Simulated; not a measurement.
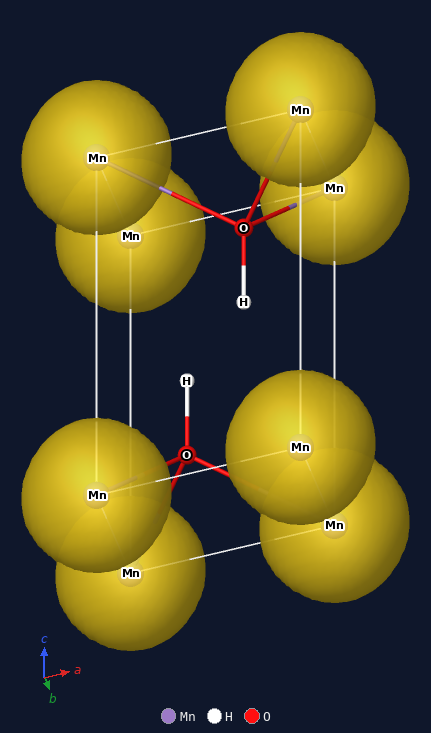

Figure 1: MnH₂O₂. Isosurfaces of the magnetisation density (up minus down) at +0.2 (yellow) and −0.2 e/Å³ (cyan), seen at an oblique angle. Sticks mark near contacts.

Space group P-3m1; not relaxed (largest force 1.7 eV/Å); computed pressure about 14 GPa in this cell; Hubbard U of 4 eV on Mn d only; spin-polarised.

Theory: DFT PBE+U, scalar-relativistic, plane waves, PAW.

Core electrons are frozen (PAW), and the valence fields are smoothed inside the atomic spheres.

**Where is the spin, and how is it ordered?**

The spin density sits on Mn: +4.2 μB in one cell of 5 atoms: parallel moments, as they must be, since the calculation's own cell holds one magnetic site. The cell of the calculation (5 atoms) carries 5.0 μB of net spin moment. Only one sign reaches the isovalue.

The PBE+U single point behind this (5 atoms in its input) needed 19 s of wall time on one thread of Intel Xeon at 2.6 GHz (Ice Lake), with a peak memory of 0.55 GiB. The host was shared with other jobs. The program was a development build.
